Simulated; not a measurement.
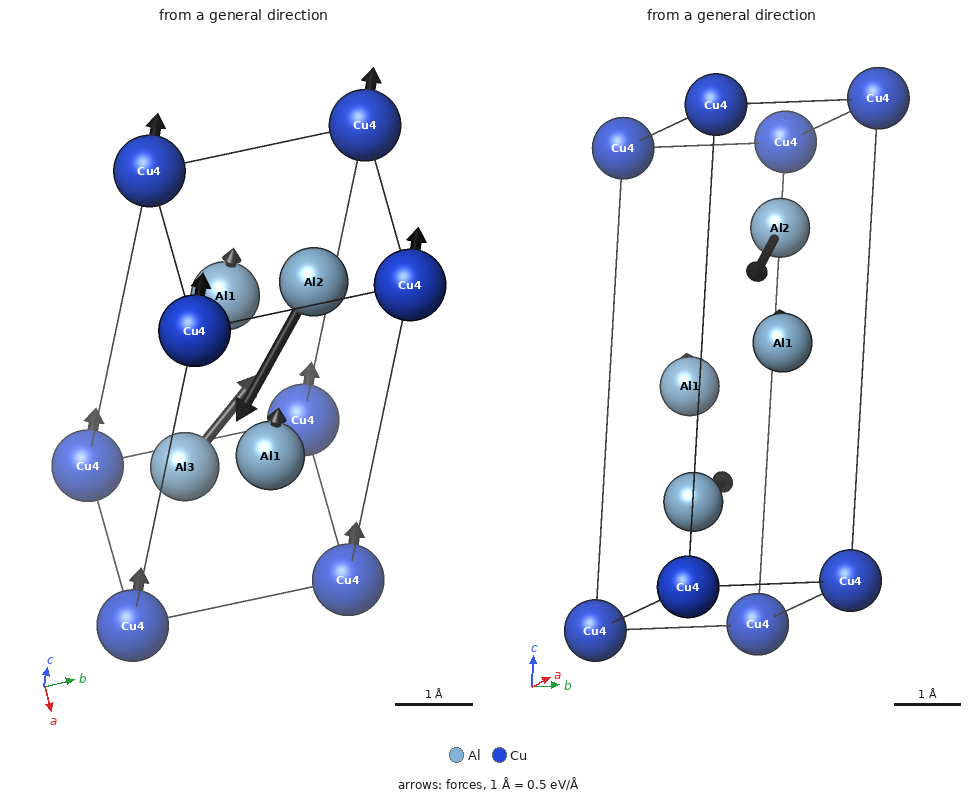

Structure drawing (spheres-only), viewed from two general directions. Thin lines show the cell (the run's own, in a reduced setting), with boundary atoms drawn in all their periodic places. The arrows are the computed forces on the atoms.

System: Al₃Cu. Calculation details: DFT LDA, scalar-relativistic, plane waves, PAW; a cutoff energy of 420 eV, k-points about 0.20 Å⁻¹ apart, Gaussian smearing of 0.15 eV, no spin polarisation.

Question: Are the forces small enough to call this converged?

Answer: No. The atoms still feel forces of up to about 0.84 eV/Å, far above a usual threshold of 0.01 to 0.03 eV/Å.

Question: Identify the atom with the maximum force.

Answer: Al2, about 0.84 eV/Å.

The structure comes from a structure listed in the Materials Project. The cell was then strained or its atoms displaced on purpose. A calculation with the program used it as input.

Time and hardware: the LDA single point behind this (4 atoms in its input) took 24 s of wall time on 2 threads of Arm Neoverse V2, with a peak memory of 0.67 GiB. The host was shared, and the program was a development build.
